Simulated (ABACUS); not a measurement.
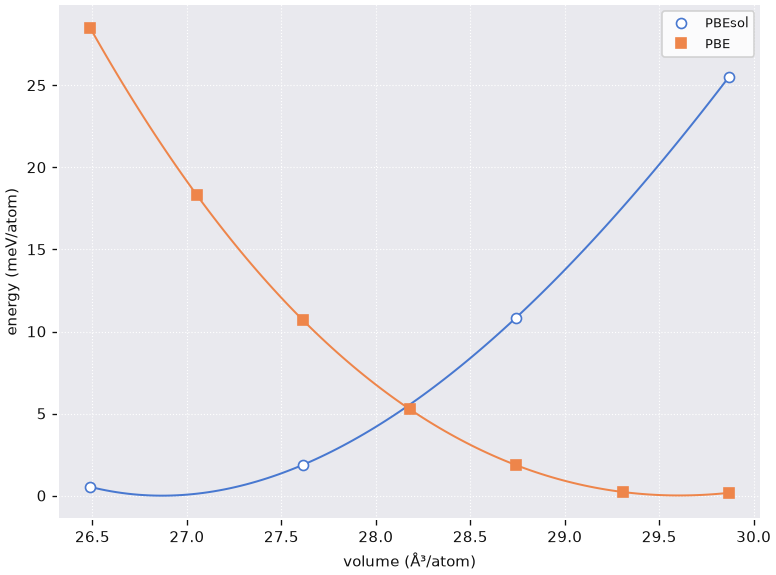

The plot gives the computed energy against volume, with one curve for each functional, for TlCl (space group Pm-3m).

Calculation (ABACUS 3.10.1): DFT in plane waves or numerical atomic orbitals with pseudopotentials, no spin polarisation; energies at scaled volumes of the given cell, shape and fractions fixed, counted from the fit's minimum, third-order Birch-Murnaghan fit. All runs: no spin polarisation.

```tsv
setting	value
occupations	Fermi–Dirac
smearing width	0.05 eV
wave cutoff	829.9 eV
density cutoff	3320 eV
```

Settings that differ: PBEsol: k mesh 6×6×6, potentials SG15-ONCV-1.2-PBE; PBE: k mesh 7×7×7, potentials PseudoDojo-NC-SR-0.4.1-PBE-standard.

Order the curves by fitted equilibrium volume, smallest first.

PBEsol 26.868, PBE 29.605 Å³/atom.

Order the curves by fitted bulk modulus, smallest first.

PBE 22.2, PBEsol 30.9 GPa.

Note: spin-orbit coupling left out, heavy elements.

The computed values:

PBEsol:
```
volume (Å³/atom)  energy (meV/atom)
           26.49               0.54
           27.62               1.88
           28.74              10.85
           29.87              25.52
```

PBE:
```
volume (Å³/atom)  energy (meV/atom)
           26.49              28.51
           27.05              18.34
           27.62              10.68
           28.18               5.26
           28.74               1.85
           29.31               0.21
           29.87               0.16
```

Wall time of the runs with 2 atoms in the input: PBEsol equation of state (5 runs), 3.6 to 16 s each on 4 MPI ranks of Intel Xeon Platinum 8488C (Sapphire Rapids); PBE equation of state (8 runs), 3.4 to 30 s each on 4 MPI ranks of AMD EPYC 7B13 (Zen 3). Launch command: `OMP_NUM_THREADS=1 mpirun -np 4 abacus > log`. The times give a sense of scale, and aren't a controlled comparison. The hosts were shared with other jobs.
